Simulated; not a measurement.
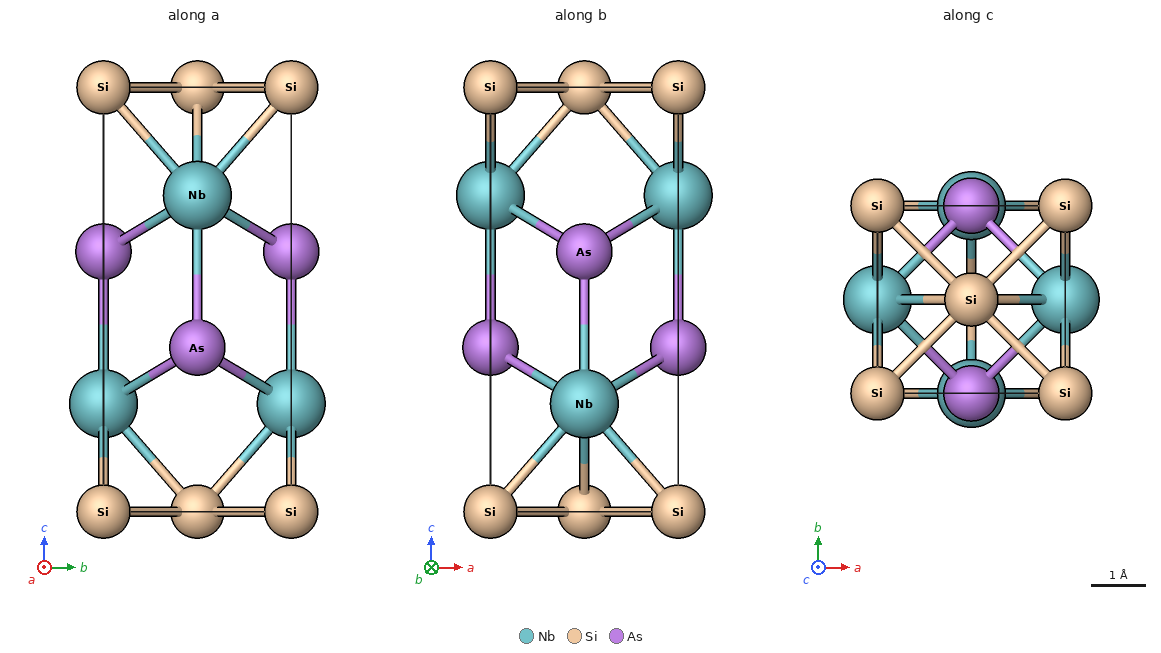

Crystal structure, ball-and-stick style, seen along the a axis, along the b axis and along the c axis. The frame is the conventional unit cell; atoms at its boundary are shown with their periodic copies.

The composition is NbSiAs.

**Which prototype does it follow?**

PbFCl type.

**What kind of network do the bonds form?**

The bonds build a three-dimensional framework.

It goes back to a structure as deposited in the Crystallography Open Database. Cell shown after relaxation with DFT r2SCAN, scalar-relativistic, plane waves, PAW.

A run of the r2SCAN cell relaxation behind this (6 atoms in its input) needed 4.7 min (wall time) on one thread of Arm Neoverse V1, with a peak memory of 0.75 GiB. The host was shared, and the program was a development build.
